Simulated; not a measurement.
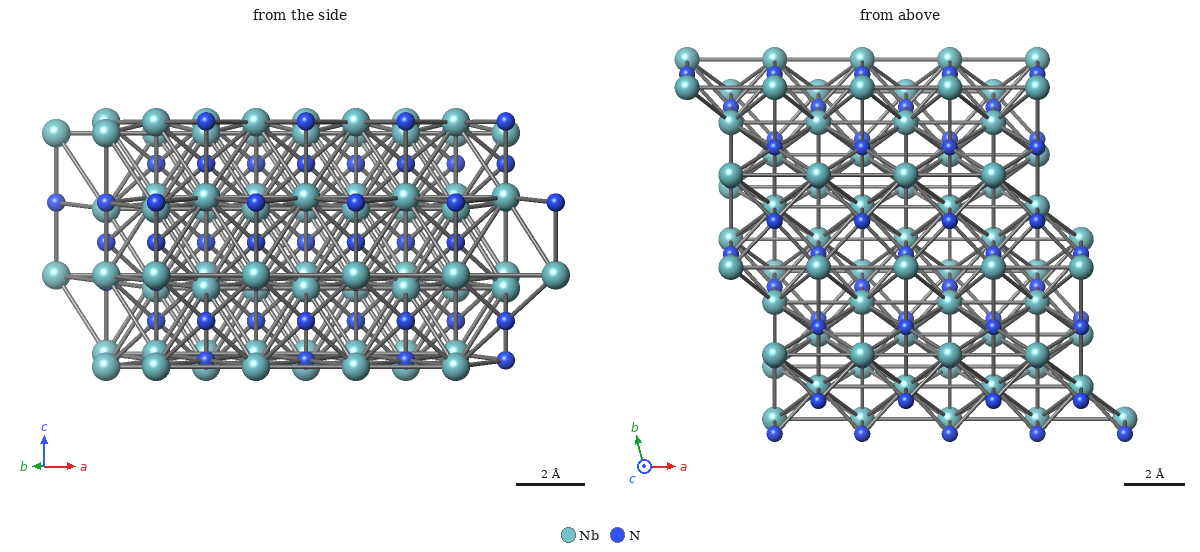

A ball-and-stick picture of a periodic slab, seen from the side and from above. The surface normal points up in side views; the vacuum is left out. 4×2 cells are drawn in the plane, with atoms at the edges repeated.

The cell holds 8 Nb, 7 N. The slab was cut from bulk NbN (P6_3/mmc).

**How far does the slab extend along the normal?**

About 7 Å from the lowest to the highest atom.

**How are the atomic planes stacked?**

Seven planes: Nb2N / N / Nb2N / N / Nb2N / N / Nb2N.

**Which crystal face is exposed?**

(1 0 1).

Origin of the cell: a structure as deposited in the Crystallography Open Database, from which, or from its relaxed cell, a slab was cut. The atoms were relaxed in a fixed cell with DFT PBEsol, scalar-relativistic, plane waves, PAW, but for seven held in place.

Some atoms were held in place while the others relaxed, and force components of up to 1.9 eV/Å remain on the held ones.

A run of the PBEsol relaxation behind this (15 atoms in its input) took 3 min of wall time on 2 threads of Intel Xeon Platinum 8488C (Sapphire Rapids), with a peak memory of 1.2 GiB. The host was shared with other jobs. The program was a development build.
